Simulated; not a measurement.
Consider Ta16O (cell with a defect).

```cif
data_structure
_symmetry_space_group_name_H-M 'P 1'
_symmetry_Int_Tables_number 1
_cell_length_a 6.6381
_cell_length_b 6.6381
_cell_length_c 6.6381
_cell_angle_alpha 90.000
_cell_angle_beta 90.000
_cell_angle_gamma 90.000
_cell_volume 292.51
loop_
_atom_site_label
_atom_site_type_symbol
_atom_site_fract_x
_atom_site_fract_y
_atom_site_fract_z
_atom_site_occupancy
Ta1 Ta 0.00176 0.99524 0.99959 1
Ta2 Ta 0.49835 0.99524 0.99960 1
Ta3 Ta 0.00176 0.49183 0.99960 1
Ta4 Ta 0.99142 0.98490 0.49959 1
Ta5 Ta 0.25005 0.24354 0.29443 1
Ta6 Ta 0.49834 0.49182 0.99959 1
Ta7 Ta 0.50869 0.98490 0.49958 1
Ta8 Ta 0.75005 0.24354 0.25001 1
Ta9 Ta 0.99141 0.50218 0.49959 1
Ta10 Ta 0.25005 0.74354 0.25002 1
Ta11 Ta 0.25005 0.24354 0.70477 1
Ta12 Ta 0.50869 0.50218 0.49960 1
Ta13 Ta 0.75005 0.74353 0.24119 1
Ta14 Ta 0.75005 0.24354 0.74917 1
Ta15 Ta 0.25005 0.74355 0.74916 1
Ta16 Ta 0.75005 0.74354 0.75797 1
O1 O 0.25006 0.24356 0.99960 1
```

Method: DFT PBE, scalar-relativistic, plane waves, PAW.

### What can the converged valence pseudo-density and electron localisation function tell about the bonding?

Ta–O (1.96 Å): the density is about 0.93 e/Å³ at the midpoint; the ELF peaks at about 0.85 in the valence shell of O, 0.6 Å from its nucleus, and drops to about 0.20 between the two atoms; no localised pair shows between them.
Ta–Ta (2.72 Å): ρ at the midpoint is about 0.37 e/Å³; the ELF is about 0.25 at the midpoint: no localised pair shows between them.
Ta–Ta (2.78 Å): ρ at the midpoint is about 0.35 e/Å³; the ELF is about 0.30 at the midpoint; no localised pair shows between them.
Ta–Ta (2.86 Å): ρ at the midpoint is about 0.31 e/Å³; the ELF is about 0.30 at the midpoint.

### Does the calculation give a band gap?

It has no gap at the Fermi level at this level of theory.

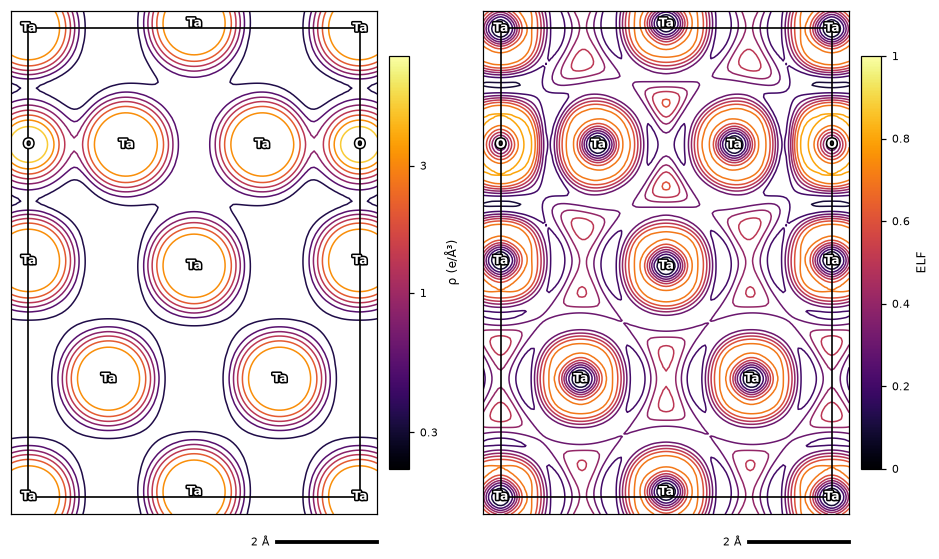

Computed valence pseudo-density and electron localisation function on the (110) plane of the calculation cell, in this order. 

In a PAW calculation such maps are meaningful between the atoms, not at the nuclei.

Cost: the PBE relaxation behind this (17 atoms in its input) took 12 min of wall time on 4 threads of Intel Xeon at 2.5 GHz (Skylake/Cascade Lake), with a peak memory of 1.6 GiB. Command: `dft run input.yaml --threads 4 --pin off --max-ram 10240MiB --backend cpu --events-out ev --progress --plain --runs-dir out`. The host was shared, so the time is rough. The program was a development build.
